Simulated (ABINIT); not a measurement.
# AlRu (Pm-3m) in ABINIT: convergence with tolvrs

Aim: find how far tolvrs must go before the results for AlRu settle, at r2SCAN. This setting moves, with any that are tied to it; all else stays.

Program: ABINIT 10.8.3 (patched build). These are calculated values, not measurements. Logs are shortened: lines on timing, memory, paths and dates and some standing lists are left out, and cuts for length are marked. The log counts tension as positive stress, the text compression.

**1. The crystal as given**

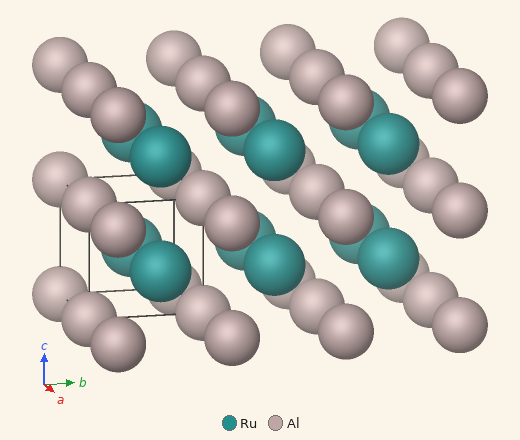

The structure, seen slightly off an axis (ruthenium teal, aluminium light grey).

**2. With tolvrs 0.01**

File run.abi:

```
# Pseudopotentials
pp_dirpath "./"
pseudos "Ru_ONCV_PBE-1.2.upf, Al_ONCV_PBE-1.2.upf"

# Structure
acell 3*1.0
rprim
     5.6533046744     0.0000000000     0.0000000000
     0.0000000000     5.6533046744     0.0000000000
     0.0000000000     0.0000000000     5.6533046744
ntypat 2
znucl 44 13
natom 2
typat 1 2
xred
     0.5000000000     0.5000000000     0.5000000000
     0.0000000000     0.0000000000     0.0000000000

# Plane-wave basis
ecut 42.0

# k points
kptopt 1
ngkpt 9 9 9
nshiftk 1
shiftk 0.0 0.0 0.0

# Exchange and correlation
ixc -497498
usekden 1

# Bands and occupations
nband 18
occopt 4
tsmear 0.05 eV

# SCF cycle
nstep 100
tolvrs 0.01

# Output
iomode 3
prtwf 0
prtden 0
prteig 0
prtebands 0
```

Potentials or basis: SG15 NC PBE v1.2.

On the command line:

```sh
> abinit run.abi > log 2>&1
```

run.abo:

```text
.Version 10.8.3 of ABINIT
 Symmetries : space group Pm -3 m (#221); Bravais cP (primitive cubic)
================================================================================
 Values of the parameters that define the memory need of the present run
     intxc =       0    ionmov =       0      iscf =       7    lmnmax =       6
     lnmax =       6     mgfft =      36  mpssoang =       3    mqgrid =    3001
     natom =       2  nloc_mem =       1    nspden =       1   nspinor =       1
    nsppol =       1      nsym =      48    n1xccc =       0    ntypat =       2
    occopt =       4   xclevel =       2
       mpw =        2370          nfft =       46656          nkpt =          35
================================================================================
================================================================================

--------------------------------------------------------------------------------
------------- Echo of variables that govern the present computation ------------
--------------------------------------------------------------------------------
 -outvars: echo values of preprocessed input variables --------
            acell      1.0000000000E+00  1.0000000000E+00  1.0000000000E+00 Bohr
              amu      1.01070000E+02  2.69815390E+01
             ecut      4.20000000E+01 Hartree
              ixc     -497498
         kptrlatt        9    0    0      0    9    0      0    0    9
          kptrlen      5.08797421E+01
            natom           2
            nband          18
            ngfft          36      36      36
             nkpt          35
            nstep         100
             nsym          48
           ntypat           2
           occopt           4
           prtden           0
        prtebands           0
           prteig           0
          prtkden           1
            prtwf           0
[... 145 lines left out ...]
 Fermi (or HOMO) energy (hartree) =   0.43968   Average Vxc (hartree)=  -0.52557
 Eigenvalues (hartree) for nkpt=  35  k points:
 kpt#   1, nband= 18, wtk=  0.00137, kpt=  0.0000  0.0000  0.0000 (reduced coord)
  -3.44590   -2.29548   -1.94668   -1.94668   -1.94668   -1.15004   -1.15004   -1.15004
   0.06796    0.30718    0.30718    0.44951    0.44951    0.44951    0.68794    0.68794
   0.68794    0.86717
      occupation numbers for kpt#   1
   2.00000    2.00000    2.00000    2.00000    2.00000    2.00000    2.00000    2.00000
   2.00000    2.00000    2.00000    0.00000    0.00000    0.00000    0.00000    0.00000
   0.00000    0.00000
 prteigrs : prtvol=0 or 1, do not print more k-points.

--- !EnergyTerms
iteration_state     : {dtset: 1, }
comment             : Components of total free energy in Hartree
kinetic             :  6.00572785179908E+01
hartree             :  3.01821668566847E+01
xc                  : -1.78883574519371E+01
Ewald energy        : -1.19571002190639E+02
psp_core            :  5.92671912600517E+00
local_psp           : -1.09889705553755E+02
non_local_psp       : -1.24333644468352E+01
internal            : -1.63616265142486E+02
'-kT*entropy'       : -1.60259234915424E-05
total_energy        : -1.63616281168409E+02
total_energy_eV     : -4.45222582300460E+03
band_energy         : -2.64186831776057E+01
...

 Cartesian components of stress tensor (hartree/bohr^3)
  sigma(1 1)=  7.70275351E-05  sigma(3 2)=  0.00000000E+00
  sigma(2 2)=  7.70275351E-05  sigma(3 1)=  0.00000000E+00
  sigma(3 3)=  7.70275351E-05  sigma(2 1)=  0.00000000E+00

-Cartesian components of stress tensor (GPa)         [Pressure= -2.2662E+00 GPa]
- sigma(1 1)=  2.26622832E+00  sigma(3 2)=  0.00000000E+00
- sigma(2 2)=  2.26622832E+00  sigma(3 1)=  0.00000000E+00
- sigma(3 3)=  2.26622832E+00  sigma(2 1)=  0.00000000E+00

== END DATASET(S) ==============================================================
================================================================================

 -outvars: echo values of variables after computation  --------
            acell      1.0000000000E+00  1.0000000000E+00  1.0000000000E+00 Bohr
           etotal     -1.6361628117E+02
            fcart     -0.0000000000E+00 -0.0000000000E+00 -0.0000000000E+00
                      -0.0000000000E+00 -0.0000000000E+00 -0.0000000000E+00
            rprim      5.6533046744E+00  0.0000000000E+00  0.0000000000E+00
                       0.0000000000E+00  5.6533046744E+00  0.0000000000E+00
                       0.0000000000E+00  0.0000000000E+00  5.6533046744E+00
           strten      7.7027535093E-05  7.7027535093E-05  7.7027535093E-05
                       0.0000000000E+00  0.0000000000E+00  0.0000000000E+00
           xangst      1.4957999990E+00  1.4957999990E+00  1.4957999990E+00
                       0.0000000000E+00  0.0000000000E+00  0.0000000000E+00
             xred      5.0000000000E-01  5.0000000000E-01  5.0000000000E-01
                       0.0000000000E+00  0.0000000000E+00  0.0000000000E+00
 Calculation completed.
```

Wall time 89 s (1 thread of Arm Neoverse V1, shared host); peak memory 0.09 GiB.

What came out:

```
Free energy                                           : -4452.2258 eV
Pressure                                              : -2.3 GPa
Band gap on the k mesh                                : none (metal or under the smearing width)
Valence electrons inside the program's atomic spheres : Ru 13.00; Al 8.94
```

**3. With tolvrs 0.001**

Edit run.abi of step 2 so:

```diff
@@ -38,3 +38,3 @@
 nstep 100
-tolvrs 0.01
+tolvrs 0.001
```

Potentials or basis: SG15 NC PBE v1.2.

On the command line:

```sh
> abinit run.abi > log 2>&1
```

Run time: 89 s. Hardware: 1 thread of Arm Neoverse V1, shared host; peak memory 0.09 GiB.

It converged, with:

```yaml
Free_energy: -4452.2258 eV
Pressure: -2.3 GPa
Band_gap_on_the_k_mesh: none (metal or under the smearing width)
Valence_electrons_inside_the_program's_atomic_spheres: Ru 13.00; Al 8.94
```

**4. With tolvrs 0.0001**

Edit run.abi of step 3 so:

```diff
@@ -38,3 +38,3 @@
 nstep 100
-tolvrs 0.001
+tolvrs 0.0001
```

On the command line:

```sh
> abinit run.abi > log 2>&1
```

Wall time 98 s (1 thread of Arm Neoverse V1, shared host); peak memory 0.09 GiB.

Results (log left out):

```yaml
Free_energy: -4452.2258 eV
Pressure: -2.4 GPa
Band_gap_on_the_k_mesh: none (metal or under the smearing width)
Valence_electrons_inside_the_program's_atomic_spheres: Ru 13.00; Al 8.94
```

**5. With tolvrs 1e-05**

Edit run.abi of step 4 so:

```diff
@@ -38,3 +38,3 @@
 nstep 100
-tolvrs 0.0001
+tolvrs 1.0e-5
```

On the command line:

```sh
> abinit run.abi > log 2>&1
```

Run time: 99 s. Hardware: 1 thread of Arm Neoverse V1, shared host; peak memory 0.09 GiB.

The run converged. Its results:

```
Free energy                                           : -4452.2258 eV
Pressure                                              : -2.4 GPa
Band gap on the k mesh                                : none (metal or under the smearing width)
Valence electrons inside the program's atomic spheres : Ru 13.00; Al 8.94
```

**6. With tolvrs 1e-06**

Edit run.abi of step 5 so:

```diff
@@ -38,3 +38,3 @@
 nstep 100
-tolvrs 1.0e-5
+tolvrs 1.0e-6
```

Potentials or basis: SG15 NC PBE v1.2.

On the command line:

```sh
> abinit run.abi > log 2>&1
```

It took 1.8 min on 1 thread of Arm Neoverse V1, shared host; peak memory 0.09 GiB.

Results (log left out):

```
Free energy                                           : -4452.2258 eV
Pressure                                              : -2.3 GPa
Band gap on the k mesh                                : none (metal or under the smearing width)
Valence electrons inside the program's atomic spheres : Ru 13.00; Al 8.94
```

**7. With tolvrs 1e-08**

Edit run.abi of step 6 so:

```diff
@@ -38,3 +38,3 @@
 nstep 100
-tolvrs 1.0e-6
+tolvrs 1.0e-8
```

On the command line:

```sh
> abinit run.abi > log 2>&1
```

Run time: 2 min. Hardware: 1 thread of Arm Neoverse V1, shared host; peak memory 0.09 GiB.

The run converged. Its results:

* Free energy: -4452.2258 eV
* Pressure: -2.3 GPa
* Band gap on the k mesh: none (metal or under the smearing width)
* Valence electrons inside the program's atomic spheres: Ru 13.00; Al 8.94

**8. With tolvrs 1e-10**

Edit run.abi of step 7 so:

```diff
@@ -38,3 +38,3 @@
 nstep 100
-tolvrs 1.0e-8
+tolvrs 1.0e-10
```

On the command line:

```sh
> abinit run.abi > log 2>&1
```

It took 2.2 min on 1 thread of Arm Neoverse V1, shared host; peak memory 0.09 GiB.

The run converged. Its results:

| Property | Result |
| --- | --- |
| Free energy | -4452.2258 eV |
| Pressure | -2.3 GPa |
| Band gap on the k mesh | none (metal or under the smearing width) |
| Valence electrons inside the program's atomic spheres | Ru 13.00; Al 8.94 |

**9. With tolvrs 1e-13**

Edit run.abi of step 8 so:

```diff
@@ -38,3 +38,3 @@
 nstep 100
-tolvrs 1.0e-10
+tolvrs 1.0e-13
```

Potentials or basis: SG15 NC PBE v1.2.

On the command line:

```sh
> abinit run.abi > log 2>&1
```

Run time: 2.6 min. Hardware: 1 thread of Arm Neoverse V1, shared host; peak memory 0.09 GiB.

Results (log left out):

* Free energy: -4452.2258 eV
* Pressure: -2.3 GPa
* Band gap on the k mesh: none (metal or under the smearing width)
* Valence electrons inside the program's atomic spheres: Ru 13.00; Al 8.94

**10. The series at a glance**

| tolvrs | energy less the tightest run (meV/atom) | pressure (GPa) | SCF cycles | CPU time (s) | peak memory (GiB) |
| --- | --- | --- | --- | --- | --- |
| 0.01 | 0.00 | -2.27 | 6 | 89 | 0.09 |
| 0.001 | 0.00 | -2.27 | 6 | 89 | 0.09 |
| 0.0001 | 0.00 | -2.36 | 7 | 98 | 0.09 |
| 1e-05 | 0.00 | -2.36 | 7 | 99 | 0.09 |
| 1e-06 | 0.00 | -2.35 | 8 | 110 | 0.09 |
| 1e-08 | 0.00 | -2.35 | 9 | 120 | 0.09 |
| 1e-10 | 0.00 | -2.35 | 10 | 130 | 0.09 |
| 1e-13 | 0.00 | -2.35 | 12 | 160 | 0.09 |

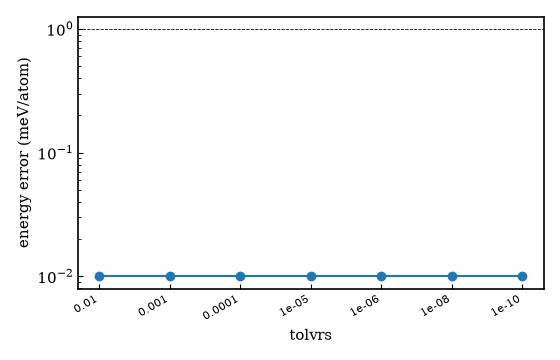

Size of the energy error against the tightest run, which is left out; errors under 0.01 meV/atom are drawn at 0.01, and the dashed line marks 1 meV/atom.

Against the tightest run, the energy stays within 1 meV/atom from 0.01 on; the pressure stays within 0.1 GPa from 0.01 on. The tightest run that finished is the yardstick and may itself not be fully converged.

Caveats: the potentials were made for another functional, which shifts forces and pressure.
